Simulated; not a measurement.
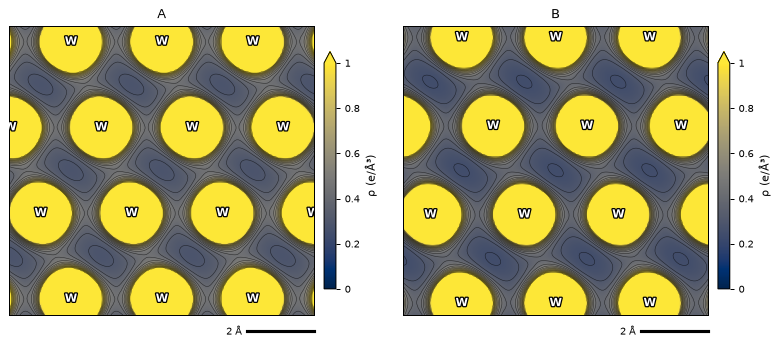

W. The valence charge density (pseudo) of two cells that differ in size, on the (100) plane of each (indices in the axes of the calculation cell), at one length scale and on one colour scale; one has 15.2 and the other 16.8 Å³ an atom.

The calculation used an electronic-structure code, Kohn-Sham DFT of a periodic cell, HSE06, built-in PAW.

The larger cell:

```xyz
1
Lattice="-1.6134 1.6134 1.6134 1.6134 -1.6134 1.6134 1.6134 1.6134 -1.6134" Properties=species:S:1:pos:R:3 pbc="T T T"
W     0.0000    0.0000    0.0000
```

The smaller cell: a = 2.704 Å, b = 2.704 Å, c = 2.704 Å, α = 109.47°, β = 109.47°, γ = 109.47°.

Which is the denser cell? Describe the effect of the change.

Answer. Panel A is the smaller cell, by 9 % in volume. From the larger cell to the smaller, the shortest W–W contact goes from 2.79 to 2.70 Å, and the density at its midpoint from 0.39 to 0.45 e/Å³; the pressure goes from −18 to 14 GPa.

Of two timed runs behind this (HSE06 single point), the shorter needed 13 s of wall time and the longer 15 s, on one NVIDIA H100 GPU, with 2 threads of AMD EPYC 7R13 (Zen 3). The hosts were shared with other jobs. The program was a development build.
